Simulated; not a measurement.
System: Ta, space group Fm-3m (No. 225).

Starting cell:
```yaml
crystal:
  lattice:
    - [-2.10393, -2.10393, 0.00000]
    - [2.10393, -2.10393, 0.00000]
    - [0.00000, 0.00000, 8.41571]
  atoms:
    - { symbol: Ta, position: [0.00000, 0.00000, 0.87500] }
    - { symbol: Ta, position: [0.50000, 0.50000, 0.12500] }
    - { symbol: Ta, position: [0.00000, 0.00000, 0.37500] }
    - { symbol: Ta, position: [0.50000, 0.50000, 0.62500] }
```

Computed with an electronic-structure code: rigid opening of a crystal across a plane by lengthening cell vector c along the normal, one cut a cell, unrelaxed, by plane-wave density functional theory with PAW datasets, free energies less that of the undisturbed cell; scalar-relativistic. Level: r2SCAN, no spin polarisation.

wave cutoff 500 eV; k mesh 20×20×7; occupations Gaussian; smearing width 0.15 eV; k shift (0, 0, 0) (mesh steps); start relaxed; height of the cut 0 (fraction of cell vector c).

Describe the result: the separation energy and traction against opening. The opening takes the values −0.30, 0.00, 0.25, 0.50, 1.00, 1.50, 2.00, 3.00, 4.50, 6.00 Å.

The energy levels off at about 5290 mJ/m², the work of separating the two rigid halves, or 2640 mJ/m² for each new face on average. The energy rises on both sides of the starting structure, which is therefore the lowest of these points. The separation energy is 415.3 mJ/m² at opening −0.30 Å and 5286.0 mJ/m² at 6.00 Å; the lowest computed point is at opening 0.00 Å (0.0 mJ/m²). The traction goes from −30.06 GPa at opening −0.30 Å to 0.05 GPa at 6.00 Å, not monotonically, with a high of 29.22 GPa at 1.00 Å. The greatest sampled traction is 29.2 GPa.

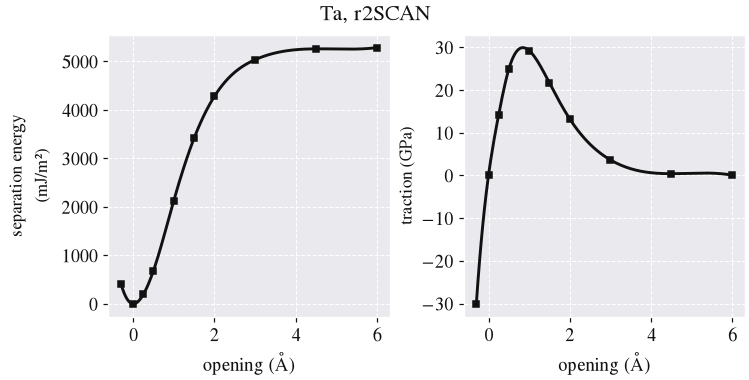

Time and hardware: 10 of the runs behind this (r2SCAN single point; inputs of 4 atoms) needed 56 s to 1.8 min of wall time each (median 81 s), on 2 threads of Intel Xeon at 2.5 GHz (Skylake/Cascade Lake). Launch command: `dft run input.yaml --threads 2 --pin off --max-ram 5120MiB --backend cpu --events-out ev --progress --plain --runs-dir out`. The hosts were shared, and the program was a development build.
